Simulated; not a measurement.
H: several calculations on one system

**1. Relaxation**

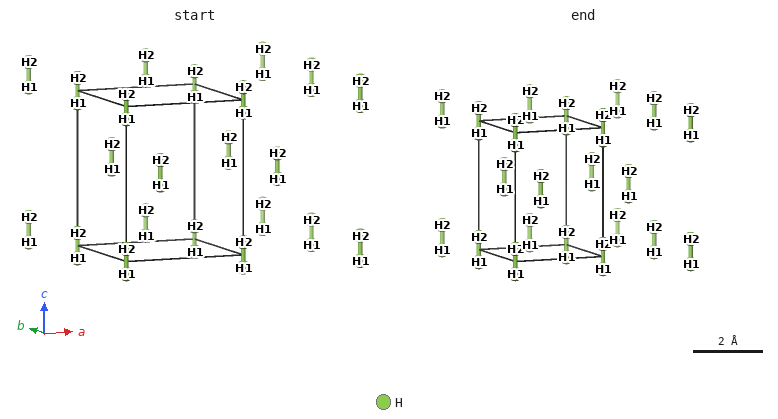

The structure of solid H (set up in I4/mmm) before (left) and after (right) a relaxation, at one scale.

A ball-and-stick model of the conventional cell (2 times the calculation's cell), repeated 2 × 2 × 1 with one cell outlined, seen slightly off an axis. Lengths and directions refer to the drawn axes.

Case: relaxed at 3 GPa.

These are results of an electronic-structure code, DFT PBE, scalar-relativistic, plane waves, PAW, not measurements. Set-up: plane-wave cutoff 420 eV; k-point mesh 8 × 8 × 8; occupations fixed; target pressure 3 GPa; no spin polarisation; cell and atoms relaxed; force threshold 0.001 eV/Å; at most 60 steps.

Question: What changed between the two?

Answer: The energy rises by 38.0 meV per atom in 15 accepted moves (18 points after the start). With the target pressure of 3 GPa, the enthalpy E + pV changes by −121 meV per atom. The largest force component goes from 0.00017 to under 0.0001 eV/Å. The pressure goes from 0.00 to 3.00 GPa. The SCF was repeated 3 times at an unchanged geometry on a basis and grid sized afresh for the cell, which shifted the energy by 2.3 meV per atom at most. The largest moves relative to the cell, 0.062 Å, are those of H1 and H2. H2 goes along +c. The volume changes by −53.3 %, with a = b 3.724 → 2.791 Å (−25.1 %), c 4.596 → 3.820 Å (−16.9 %). The space group stays I4/mmm (No. 139).

**2. Relaxation**

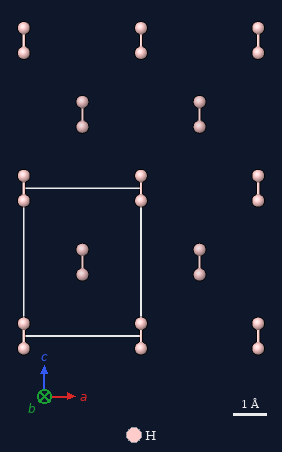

A crystal of H (set up in I4/mmm), before the relaxation. Style: ball-and-stick. Shown: the conventional cell (2 times the calculation's cell), repeated 2 × 1 × 2 with one cell outlined, along the b axis. Lengths and directions refer to the drawn axes.

Case: relaxed at 5 GPa.

The calculation used an electronic-structure code, DFT PBEsol, scalar-relativistic, plane waves, PAW.

The input:
```yaml
crystal:
  lattice:
    - [-1.7769730733, 1.7769730733, 2.2412526171]
    - [1.7769730733, -1.7769730733, 2.2412526171]
    - [1.7769730733, 1.7769730733, -2.2412526171]
  atoms:
    - { symbol: H, position: [0.9153141996, 0.9153141996, 0.0] }
    - { symbol: H, position: [0.0846858004, 0.0846858004, 0.0] }
basis:
  ecutwfc: 420
kpoints:
  mp_grid: { grid: [10, 10, 10] }
hamiltonian:
  xc: pbesol
scf:
  occupations: { method: fixed }
output:
  forces: true
  stress: true
  eigenvalues: true
relax:
  adjacent_minimum: "off"
  f_tol: 0.001
  max_steps: 60
  cell: { stress_tol: 0.02, p_target: 5.0 }
```

Predict the outcome.

The largest moves relative to the cell, 0.079 Å, are those of H1 and H2. H1 goes along −c. The volume changes by −59.2 %, with a = b 3.554 → 2.551 Å (−28.2 %), c 4.483 → 3.554 Å (−20.7 %). The space group stays I4/mmm (No. 139). After 11 accepted moves (13 points after the start) the energy has risen by 48.2 meV per atom. With the target pressure of 5 GPa, the enthalpy E + pV changes by −213 meV per atom. Largest force component: 0.00084 eV/Å at the start, under 0.0001 eV/Å at the end. Pressure: 0.00 GPa at the start and 4.98 GPa at the end. The SCF was repeated twice at an unchanged geometry on a basis and grid sized afresh for the cell, which shifted the energy by 2.1 meV per atom at most. The run took about 28 core-seconds on a shared host.

After the run, drawn alike:

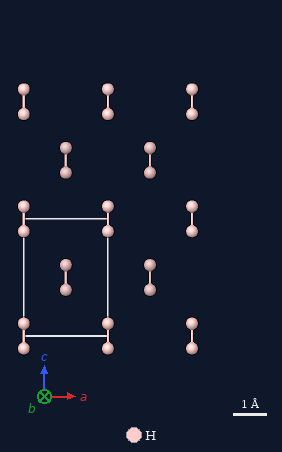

**3. Series**

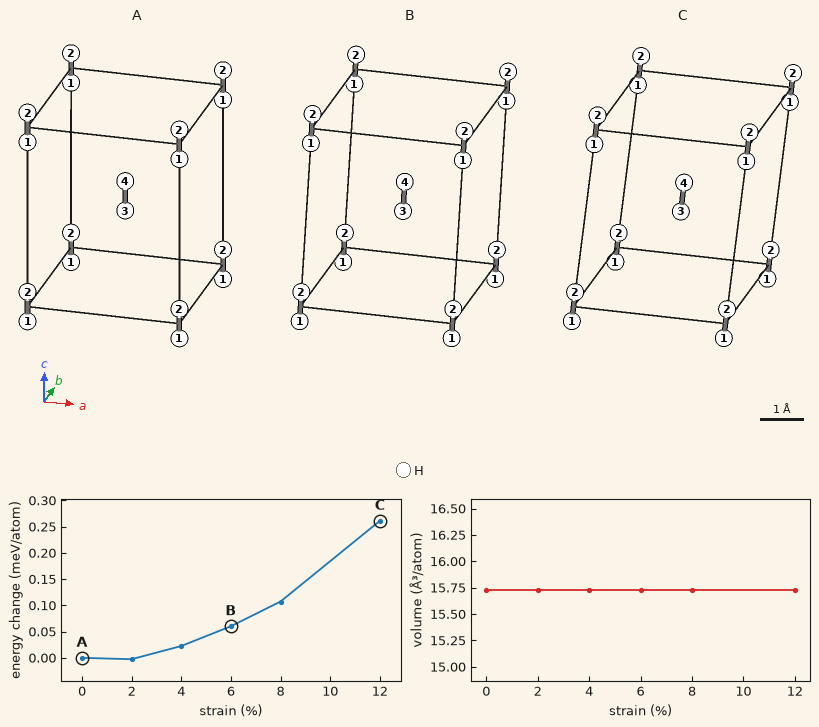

Members of a series of calculations on a crystal of H (set up in I4/mmm), marked on the first curve. Style: ball-and-stick. Shown: the cell of the calculation, from a free direction.

All numbers below come from an electronic-structure code, DFT PBE, scalar-relativistic, plane waves, PAW. Set-up: plane-wave cutoff 420 eV; k-point mesh 6 × 6 × 6; occupations gaussian; smearing width 0.02 eV; no spin polarisation.

### Describe the series.

Shear of c along a, cell held, atoms relaxed. A (strain 0.0 %): energy change 0.0 meV/atom, volume 15.73 Å³ per atom. B (strain 6.0 %): energy change 0.1 meV/atom, volume 15.73 Å³ per atom. C (strain 12.0 %): energy change 0.3 meV/atom, volume 15.73 Å³ per atom. The rest compares A with C. The drawn cell changes at constant volume: a = b unchanged at 3.710 Å, c 4.571 → 4.604 Å (+0.7 %), β 90.0° → 83.2°. 
